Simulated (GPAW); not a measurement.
# FeO (Wuestite) (Fm-3m) in GPAW: convergence with density grid spacing (A)

Aim: find how far density grid spacing (A) must go before the results for FeO (Wuestite) settle, at LDA. This setting moves, with any that are tied to it; all else stays.

Everything below comes from runs of GPAW 26.7.0. Logs are shortened: lines on timing, memory, paths and dates and some standing lists are left out, and cuts for length are marked. The log counts tension as positive stress, the text compression.

## 1. The crystal as given

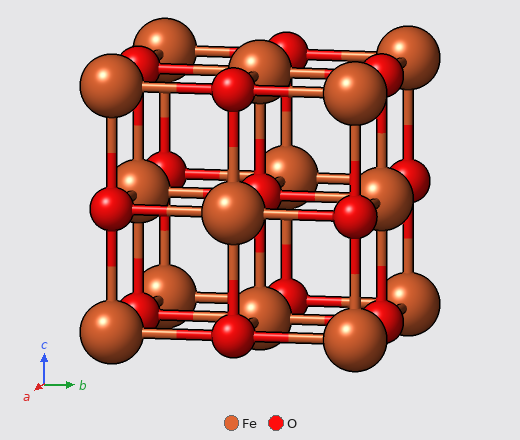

The structure, seen slightly off an axis (iron orange, oxygen red).

## 2. With density grid spacing (A) 0.24

Contents of run.py:

```python
from ase.dft.bandgap import bandgap
from ase.io import read, write
from ase.units import GPa
from gpaw import GPAW, PW

atoms = read('FeO.xyz')
atoms.set_initial_magnetic_moments([3.0, 0.0])

calc = GPAW(mode=PW(800),
            h=0.24,
            xc='LDA',
            kpts={'size': (8, 8, 8), 'gamma': True},
            occupations={'name': 'fermi-dirac', 'width': 0.05},
            nbands=17,
            convergence={'density': 1e-05, 'energy': 1e-05},
            maxiter=100,
            txt='gpaw.txt')
atoms.calc = calc
energy = atoms.get_potential_energy()
forces = atoms.get_forces()
stress = atoms.get_stress()
calc.write('gs.gpw')
write('result.traj', atoms)
print(f'Energy: {energy:.6f} eV')
print('Forces (eV/A):')
print(forces.round(4))
print('Stress (GPa):', (stress / GPa).round(3))
print('Moments:', calc.get_magnetic_moments().round(3))
print('Fermi level:', round(calc.get_fermi_level(), 4), 'eV')
print(f'Gap: {bandgap(calc)[0]:.4f} eV, direct: {bandgap(calc, direct=True)[0]:.4f} eV')
```

Contents of FeO.xyz:

```xyz
2
Lattice="0.0000000000 2.1554000000 2.1554000000 2.1554000000 0.0000000000 2.1554000000 2.1554000000 2.1554000000 0.0000000000" Properties=species:S:1:pos:R:3 pbc="T T T"
Fe     0.0000000000      0.0000000000      0.0000000000
O      2.1554000000      2.1554000000      2.1554000000
```

Potentials or basis: the program's PAW data sets (release 1.2.1) made for this functional, pw.

Run with:

```sh
$ OMP_NUM_THREADS=1 python run.py
```

gpaw.txt:

```text
__  _  _
 | _ |_)|_||  |
 |__||  | ||/\| - 26.7.0

Input parameters:
  mode=PW(ecut=800.0),
  convergence={'density': 1e-05, 'energy': 1e-05},
  h=0.24,
  kpts=MonkhorstPack(size=(8, 8, 8), gamma=True),
  maxiter=100,
  nbands=17,
  occupations=Occupations(name='fermi-dirac', width=0.05),
  xc=XC(name='LDA')

Diagonalizing LCAO Hamiltonian
Converting LCAO to pw mode

              O

       Fe

Atoms  # Å, Bohr magnetons
|   | symbol |        x |        y |        z |    initial magnetic moments |
|---|--------|----------|----------|----------|-----------------------------|
| 0 |     Fe | 0.000000 | 0.000000 | 0.000000 | ( 0.0000,  0.0000,  3.0000) |
| 1 |      O | 2.155400 | 2.155400 | 2.155400 | ( 0.0000,  0.0000,  0.0000) |

Unit cell  # Å
| periodic |        x |        y |        z |  lengths |    angles |
|----------|----------|----------|----------|----------|-----------|
|      yes | 0.000000 | 2.155400 | 2.155400 | 3.048196 | 60.000000 |
|      yes | 2.155400 | 0.000000 | 2.155400 | 3.048196 | 60.000000 |
|      yes | 2.155400 | 2.155400 | 0.000000 | 3.048196 | 60.000000 |

Number of symmetries: 48
Symmetry operations  # r_c * U_cc + t_c -> r_c
|    | kind |            matrix            |
|----|------|------------------------------|
|  0 |  σ   |  1, 0, 0,  1, 0,-1,  1,-1, 0 |
|  1 |  C2  |  1, 0, 0,  1,-1, 0,  1, 0,-1 |
|  2 |  E   |  1, 0, 0,  0, 1, 0,  0, 0, 1 |
|  3 |  σ   |  1, 0, 0,  0, 0, 1,  0, 1, 0 |
|  4 |  C4  |  1, 0,-1,  1, 0, 0,  1,-1, 0 |
|  5 |  S6  |  1, 0,-1,  1,-1, 0,  1, 0, 0 |
|  6 |  σ   |  1, 0,-1,  0, 1,-1,  0, 0,-1 |
|  7 |  C3  |  1, 0,-1,  0, 0,-1,  0, 1,-1 |
|  8 |  S6  |  1,-1, 0,  1, 0, 0,  1, 0,-1 |
|  9 |  C4  |  1,-1, 0,  1, 0,-1,  1, 0, 0 |
| 10 |  C3  |  1,-1, 0,  0,-1, 1,  0,-1, 0 |
| 11 |  σ   |  1,-1, 0,  0,-1, 0,  0,-1, 1 |
| 12 |  σ   |  0, 1, 0,  1, 0, 0,  0, 0, 1 |
| 13 |  C4  |  0, 1, 0,  0, 1,-1, -1, 1, 0 |
| 14 |  C3  |  0, 1, 0,  0, 0, 1,  1, 0, 0 |
| 15 |  S6  |  0, 1, 0, -1, 1, 0,  0, 1,-1 |
| 16 |  C2  |  0, 1,-1,  1, 0,-1,  0, 0,-1 |
| 17 |  σ   |  0, 1,-1,  0, 1, 0, -1, 1, 0 |
| 18 |  S4  |  0, 1,-1,  0, 0,-1,  1, 0,-1 |
| 19 |  C4  |  0, 1,-1, -1, 1, 0,  0, 1, 0 |
| 20 |  C3  |  0, 0, 1,  1, 0, 0,  0, 1, 0 |
| 21 |  σ   |  0, 0, 1,  0, 1, 0,  1, 0, 0 |
| 22 |  S6  |  0, 0, 1,  0,-1, 1, -1, 0, 1 |
| 23 |  C4  |  0, 0, 1, -1, 0, 1,  0,-1, 1 |
| 24 |  S4  |  0, 0,-1,  1, 0,-1,  0, 1,-1 |
| 25 |  C3  |  0, 0,-1,  0, 1,-1,  1, 0,-1 |
| 26 |  C2  |  0, 0,-1,  0,-1, 0, -1, 0, 0 |
| 27 |  S6  |  0, 0,-1, -1, 0, 0,  0,-1, 0 |
| 28 |  S4  |  0,-1, 1,  1,-1, 0,  0,-1, 0 |
| 29 |  C4  |  0,-1, 1,  0, 0, 1, -1, 0, 1 |
| 30 |  C2  |  0,-1, 1,  0,-1, 0,  1,-1, 0 |
| 31 |  σ   |  0,-1, 1, -1, 0, 1,  0, 0, 1 |
| 32 |  C3  |  0,-1, 0,  1,-1, 0,  0,-1, 1 |
| 33 |  S6  |  0,-1, 0,  0, 0,-1, -1, 0, 0 |
| 34 |  S4  |  0,-1, 0,  0,-1, 1,  1,-1, 0 |
| 35 |  C2  |  0,-1, 0, -1, 0, 0,  0, 0,-1 |
| 36 |  C2  | -1, 1, 0,  0, 1, 0,  0, 1,-1 |
| 37 |  S6  | -1, 1, 0,  0, 1,-1,  0, 1, 0 |
| 38 |  S4  | -1, 1, 0, -1, 0, 1, -1, 0, 0 |
| 39 |  C3  | -1, 1, 0, -1, 0, 0, -1, 0, 1 |
| 40 |  S6  | -1, 0, 1,  0, 0, 1,  0,-1, 1 |
[... 71 lines left out ...]
    |   4s |  2.000 |      -5.481 |    1.164 |
    |   4p |  0.000 |      -1.431 |    1.058 |
    |   3d |  6.000 |      -7.753 |    1.058 |
    |    s |        |      21.730 |    1.164 |
    |    p |        |      25.780 |    1.058 |
    |    d |        |      19.459 |    1.058 |

    Using partial waves for Fe as LCAO basis

  O:
    name:    Oxygen
    Z:       8.0
    valence: 6
    core:    2
    charge:  0.0  # [|e|]
    compensation charges:
      type: gauss
      rc: 0.21  # [Å]
      lmax: 2
    cutoffs:
      filter: 1.17  # [Å]
      core: 0.83  # [Å]
    projectors
    | kind |    occ | energy [eV] | rcut [Å] |
    |------|--------|-------------|----------|
    |   2s |  2.000 |     -23.752 |    0.688 |
    |   2p |  4.000 |      -9.195 |    0.598 |
    |    s |        |       3.459 |    0.688 |
    |    p |        |      18.016 |    0.598 |
    |    d |        |       0.000 |    0.619 |

    Using partial waves for O as LCAO basis

Reference energy: -36585.847439  # eV

eigensolver:
  PPCG
  Converge bands: occupied
  niter=2

density mixing:
  MSR1-Mixer
  Pratt-step length: 0.05
  Maximum mixing coefficient: 0.75
  Old densities: 10
  SVD Regularization: 0.005
  Good broyden scale: 1.0
  Trust region scale: 1.0
  Backstep threshold: 4.0
  History deletion threshold: 6.0
  Fourier metric: weight=20.0, sigma=0.015

occupation numbers:
  Fermi-Dirac:
    width: 0.0500  # eV

poisson solver:
  ecut: 6400.0  # eV

xc functional:
  name: None

convergence criteria:
- Maximum integral of absolute [dens]ity change: 1e-05 electrons / valence electron
- Maximum [total energy] change in last 3 cyles: 1e-05 eV / valence electron
- Maximum integral of absolute [eigenst]ate change: 4e-08 eV^2 / valence electron
maximum number of iterations: 100

SCF iterations
|iter     | |      energy | eigst |  dens |  magmom |
|---------|-|-------------|-------|-------|---------|
|iter:   1| |  -18.047046 | +0.08 |       |  +3.0022|
|iter:   2| |  -17.848192 | -1.61 | -0.74 |  +3.0513|
|iter:   3| |  -17.524832 | -1.68 | -0.79 |  +3.4845|
|iter:   4| |  -17.567694 | -2.97 | -1.25 |  +3.7272|
|iter:   5| |  -17.582501 | -2.43 | -1.50 |  +3.9618|
|iter:   6| |  -17.581545 | -3.43 | -2.07 |  +4.0158|
|iter:   7| |  -17.581410 | -4.96 | -2.41 |  +3.9880|
|iter:   8| |  -17.581495c| -5.30 | -2.77 |  +4.0008|
|iter:   9| |  -17.581496c| -6.64 | -3.56 |  +3.9998|
|iter:  10| |  -17.581497c| -7.65c| -3.94 |  +3.9994|
|iter:  11| |  -17.581497c| -8.51c| -4.85 |  +3.9995|
|iter:  12| |  -17.581497c| -8.80c| -5.31c|  +3.9995|

Converged in 12 steps
Energy contributions relative to reference atoms: (reference = -36585.847439)

Energy contributions:
  Kinetic:          22.384408
  Coulomb:         -20.078297
  Zero:              0.484400
  External:          0.000000
  Xc:              -20.365061
  Entropy:          -0.013893
  Spinorbit:         0.000000
  ----------------------------
  Free energy:     -17.588444
  Extrapolated:    -17.581497

dipole moment: (-10.434647, -10.434647, -10.434647)  # |e|*Ang

Total magnetic moment: (0.000000, 0.000000, 3.999473)

Local magnetic moments
|        x |        y |        z |
|----------|----------|----------|
| 0.000000 | 0.000000 | 3.508883 |  # Fe   0
| 0.000000 | 0.000000 | 0.245323 |  # O    1

Fermi level: 8.790
Eigenvalues  # (at kpt = [0.000, 0.000, 0.000])
| band index |      eig [eV] | occ [0-1] |      eig [eV] | occ [0-1] |
|------------|---------------|-----------|---------------|-----------|
|          0 |       -11.754 |     1.000 |       -11.167 |     1.000 |
|          1 |         4.896 |     1.000 |         5.517 |     1.000 |
|          2 |         4.897 |     1.000 |         5.517 |     1.000 |
|          3 |         4.897 |     1.000 |         5.517 |     1.000 |
|          4 |         5.056 |     1.000 |         8.035 |     1.000 |
|          5 |         5.056 |     1.000 |         8.035 |     1.000 |
[... 9 lines left out ...]
|         15 |        25.622 |     0.000 |        26.743 |     0.000 |
|         16 |        25.622 |     0.000 |        26.743 |     0.000 |

No gap
No difference between direct/indirect transitions

Forces  # eV/Ang
|        x |        y |       z |
|----------|----------|---------|
| -0.00000 |  0.00000 | 0.00000 |  # Fe   0
|  0.00000 | -0.00000 | 0.00000 |  # O    1

Stress tensor  # eV/Ang^3
|         x |         y |         z |
|-----------|-----------|-----------|
|  0.105643 | -0.000000 | -0.000000 |
| -0.000000 |  0.105643 |  0.000000 |
| -0.000000 |  0.000000 |  0.105643 |

# Writing to gs.gpw (mode='')
```

stdout:

```text
Energy: -17.581497 eV
Forces (eV/A):
[[-0.  0.  0.]
 [ 0. -0.  0.]]
Stress (GPa): [16.926 16.926 16.926  0.    -0.    -0.   ]
Moments: [3.509 0.245]
Fermi level: 8.7902 eV
Gap: 0.0000 eV, direct: 0.0000 eV
```

It took 11 s on 1 thread of Arm Neoverse V2, shared host; peak memory 0.15 GiB.

Results:

| Item | Value |
| --- | --- |
| Free energy | -17.5884 eV |
| Pressure | -16.9 GPa |
| Band gap on the k mesh | none (metal or under the smearing width) |
| Net moment | 4.00 μB per cell |
| Site moments | Fe +3.51; O +0.25 μB |

## 3. With density grid spacing (A) 0.2

Changes to run.py since step 2:

```diff
@@ -9,3 +9,3 @@
 calc = GPAW(mode=PW(800),
-            h=0.24,
+            h=0.2,
             xc='LDA',
```

FeO.xyz is that of step 2.

Potentials or basis: the program's PAW data sets (release 1.2.1) made for this functional, pw.

Run with:

```sh
$ OMP_NUM_THREADS=1 python run.py
```

Run time: 12 s. Hardware: 1 thread of Arm Neoverse V2, shared host; peak memory 0.15 GiB.

Results:

```
Free energy            : -17.6138 eV
Pressure               : -15.2 GPa
Band gap on the k mesh : none (metal or under the smearing width)
Net moment             : 4.00 μB per cell
Site moments           : Fe +3.51; O +0.25 μB
```

## 4. With density grid spacing (A) 0.17

Changes to run.py since step 3:

```diff
@@ -9,3 +9,3 @@
 calc = GPAW(mode=PW(800),
-            h=0.2,
+            h=0.17,
             xc='LDA',
```

FeO.xyz is that of step 3.

Run with:

```sh
$ OMP_NUM_THREADS=1 python run.py
```

Run time: 17 s. Hardware: 1 thread of Arm Neoverse V2, shared host; peak memory 0.15 GiB.

What came out:

```
Free energy            : -17.6081 eV
Pressure               : -15.2 GPa
Band gap on the k mesh : none (metal or under the smearing width)
Net moment             : 4.00 μB per cell
Site moments           : Fe +3.51; O +0.25 μB
```

## 5. With density grid spacing (A) 0.15

Changes to run.py since step 4:

```diff
@@ -9,3 +9,3 @@
 calc = GPAW(mode=PW(800),
-            h=0.17,
+            h=0.15,
             xc='LDA',
```

FeO.xyz is that of step 4.

Run with:

```sh
$ OMP_NUM_THREADS=1 python run.py
```

It took 24 s on 1 thread of Arm Neoverse V2, shared host; peak memory 0.16 GiB.

Results (log left out):

- Free energy: -17.6064 eV
- Pressure: -15.3 GPa
- Band gap on the k mesh: none (metal or under the smearing width)
- Net moment: 4.00 μB per cell
- Site moments: Fe +3.51; O +0.25 μB

## 6. With density grid spacing (A) 0.13

Changes to run.py since step 5:

```diff
@@ -9,3 +9,3 @@
 calc = GPAW(mode=PW(800),
-            h=0.15,
+            h=0.13,
             xc='LDA',
```

FeO.xyz is that of step 5.

Potentials or basis: the program's PAW data sets (release 1.2.1) made for this functional, pw.

Run with:

```sh
$ OMP_NUM_THREADS=1 python run.py
```

Run time: 27 s. Hardware: 1 thread of Arm Neoverse V2, shared host; peak memory 0.18 GiB.

The run converged. Its results:

```
Free energy            : -17.6064 eV
Pressure               : -15.3 GPa
Band gap on the k mesh : none (metal or under the smearing width)
Net moment             : 4.00 μB per cell
Site moments           : Fe +3.51; O +0.25 μB
```

## 7. With density grid spacing (A) 0.11

Changes to run.py since step 6:

```diff
@@ -9,3 +9,3 @@
 calc = GPAW(mode=PW(800),
-            h=0.13,
+            h=0.11,
             xc='LDA',
```

FeO.xyz is that of step 6.

Run with:

```sh
$ OMP_NUM_THREADS=1 python run.py
```

Run time: 41 s. Hardware: 1 thread of Arm Neoverse V2, shared host; peak memory 0.2 GiB.

The run converged. Its results:

* Free energy: -17.6064 eV
* Pressure: -15.3 GPa
* Band gap on the k mesh: none (metal or under the smearing width)
* Net moment: 4.00 μB per cell
* Site moments: Fe +3.51; O +0.25 μB

## 8. With density grid spacing (A) 0.09

Changes to run.py since step 7:

```diff
@@ -9,3 +9,3 @@
 calc = GPAW(mode=PW(800),
-            h=0.11,
+            h=0.09,
             xc='LDA',
```

FeO.xyz is that of step 7.

Run with:

```sh
$ OMP_NUM_THREADS=1 python run.py
```

Run time: 81 s. Hardware: 1 thread of Arm Neoverse V2, shared host; peak memory 0.26 GiB.

Results (log left out):

- Free energy: -17.6064 eV
- Pressure: -15.3 GPa
- Band gap on the k mesh: none (metal or under the smearing width)
- Net moment: 4.00 μB per cell
- Site moments: Fe +3.51; O +0.25 μB

## 9. The series at a glance

```csv
density grid spacing (A),"energy less the tightest run, at zero smearing (meV/atom)",pressure (GPa),SCF cycles,CPU time (s),peak memory (GiB)
0.24,8.99,-16.93,12,11,0.15
0.2,-3.68,-15.23,12,12,0.15
0.17,-0.83,-15.24,12,17,0.15
0.15,0.00,-15.31,12,24,0.16
0.13,0.00,-15.31,12,27,0.18
0.11,0.00,-15.31,12,41,0.2
0.09,0.00,-15.31,12,81,0.26
```

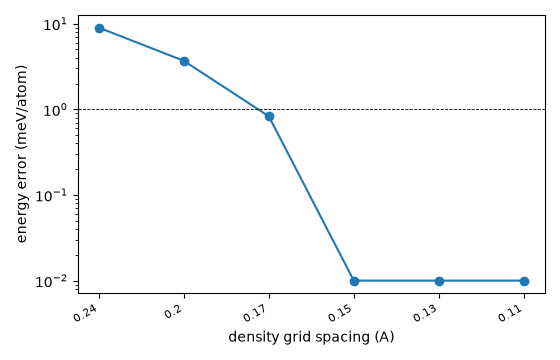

Size of the energy error against the tightest run, which is left out; errors under 0.01 meV/atom are drawn at 0.01, and the dashed line marks 1 meV/atom.

Against the tightest run, the energy stays within 1 meV/atom from 0.17 on; the pressure stays within 0.1 GPa from 0.2 on. The tightest run that finished is the yardstick and may itself not be fully converged.

Caveats: so large a pressure means that the cell lies far from this level's equilibrium, or that cutoff or potentials fall short; a cell with one magnetic atom can't hold antiferromagnetic order, which such compounds often take; semilocal functionals often make such compounds metallic where correlation or magnetic order opens a gap, which also shifts bond lengths.
